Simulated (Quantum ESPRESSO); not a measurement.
# A series of single points on TiMo

System: TiMo (Cmmm, 2 atoms in the cell).
Method: Kohn-Sham DFT of a periodic cell, PBE, SSSP 1.3 efficiency PBE, no spin polarisation (Quantum ESPRESSO 7.5).

The 7 runs differ only in the geometry, by an even scaling of the cell at fixed fractional positions. The structure derives from a Materials Project entry.

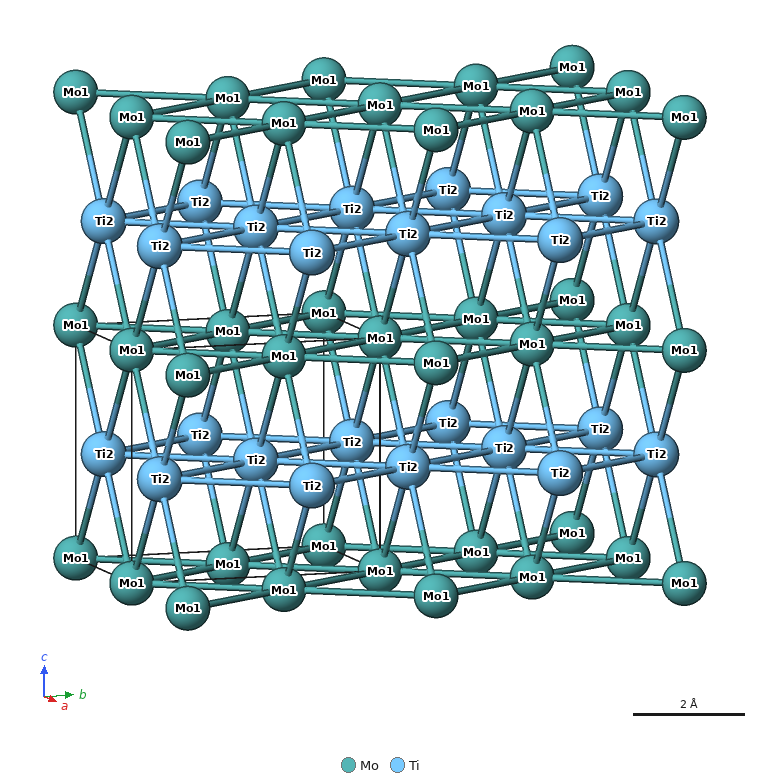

Figure 1. The structure of run 4 (ball-and-stick view of the cell 2 times as large as that of the calculation, set on its symmetry axes, repeated 2 × 2 × 2, seen slightly off an axis; atoms are numbered from 1 in the order of the input). An atom can appear more than once, as a periodic image.

### Input of run 4
```
&CONTROL
  calculation = 'scf'
  prefix = 'pwscf'
  outdir = './tmp'
  pseudo_dir = './pseudo'
  tstress = .true.
  disk_io = 'nowf'
/
&SYSTEM
  ibrav = 0
  nat = 2
  ntyp = 2
  ecutwfc = 60
  ecutrho = 440
  nbnd = 20
  occupations = 'smearing'
  smearing = 'fd'
  degauss = 0.00367493
/
&ELECTRONS
  conv_thr = 4d-10
  electron_maxstep = 120
  mixing_beta = 0.5
/
ATOMIC_SPECIES
Mo    95.9500 Mo_ONCV_PBE-1.0.oncvpsp.upf
Ti    47.8670 ti_pbe_v1.4.uspp.F.UPF
CELL_PARAMETERS angstrom
   1.5935720000   -2.3604228448    0.0000000000
   1.5935720000    2.3604228448    0.0000000000
   0.0000000000    0.0000000000    4.2507215034
ATOMIC_POSITIONS crystal
Mo     0.0000000000    0.0000000000    0.0000000000
Ti     0.5000000000    0.5000000000    0.5000000000
K_POINTS automatic
10 10 6 0 0 0
```

Command:
```bash
OMP_NUM_THREADS=1 pw.x -in pw.in > pw.out
```

Lattice vectors (Å) and fractional positions of run 4:
```
   1.593572   -2.360423    0.000000
   1.593572    2.360423    0.000000
   0.000000    0.000000    4.250722
Mo  0.000000  0.000000  0.000000
Ti  0.500000  0.500000  0.500000
```

Run 6 differs from it as follows:
```diff
-   1.5935720000   -2.3604228448    0.0000000000
-   1.5935720000    2.3604228448    0.0000000000
-   0.0000000000    0.0000000000    4.2507215034
+   1.6145424575   -2.3914846022    0.0000000000
+   1.6145424575    2.3914846022    0.0000000000
+   0.0000000000    0.0000000000    4.3066584642
```

### Results, with one run withheld

```csv
run,volume per atom (Å³),"free energy per atom, from the lowest run given (meV)",pressure (GPa)
1,15.030,31.68,11.55
2,15.350,12.99,7.14
3,15.669,2.69,3.15
4,15.989,0.00,−0.48
5,16.309,4.23,−3.79
6,16.629,?,?
7,16.948,30.95,−9.51
```

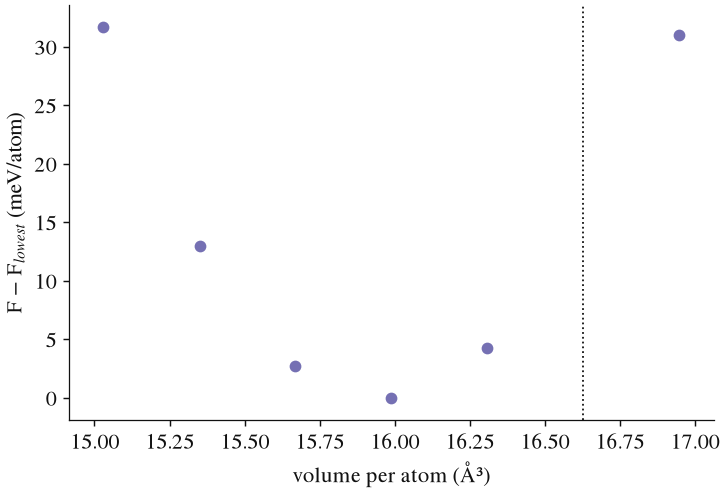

Figure 2. Free energy per atom of the runs given; the dotted line marks run 6.

What should run 6 give?

A cubic polynomial in V^(−2/3) (the Birch–Murnaghan form), fitted to the 6 runs given, misses them by at most 0.01 meV per atom. With x = V^(−2/3) − 0.15840 Å⁻², it reads F = 0.20147 + 900.45 x + 7.8524e+05 x² − 5.6541e+05 x³ (meV per atom). At run 6 it gives 14.76 meV per atom, and the run itself gives 14.74. The slope of the fit gives a pressure −dF/dV of −6.75 GPa there, and the run prints −6.78 GPa. The fit has its minimum at 15.949 Å³ per atom, where V d²F/dV² gives 175 GPa. Cell shape and fractional positions are held, so this is the stiffness under even scaling; the relaxed bulk modulus wasn't computed.

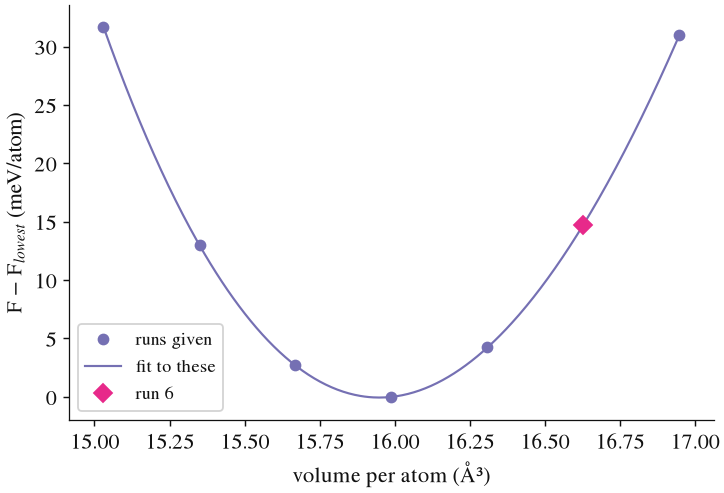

Figure 3. The fit and the withheld run.

### Some lines of the output (run 6)
```
[...]
     total energy              =    -256.40672578 Ry
     total energy              =    -256.40668698 Ry
     total energy              =    -256.40665902 Ry
     total energy              =    -256.40653844 Ry
     total energy              =    -256.40658942 Ry
     total energy              =    -256.40658965 Ry
     total energy              =    -256.40658984 Ry
     total energy              =    -256.40658982 Ry
     total energy              =    -256.40658981 Ry
     the Fermi energy is    16.4992 ev
!    total energy              =    -256.40658981 Ry
     The total energy is F=E-TS. E is the sum of the following terms:
     Computing stress (Cartesian axis) and pressure
          total   stress  (Ry/bohr**3)                   (kbar)     P=      -67.82
```

Notes on the run: negative rho.

Cost: 7 timed runs behind this (PBE single point; inputs of 2 atoms) took 68 s to 2.7 min of wall time each (median 1.7 min), on one thread of Arm Neoverse V1. The hosts were shared with other jobs.
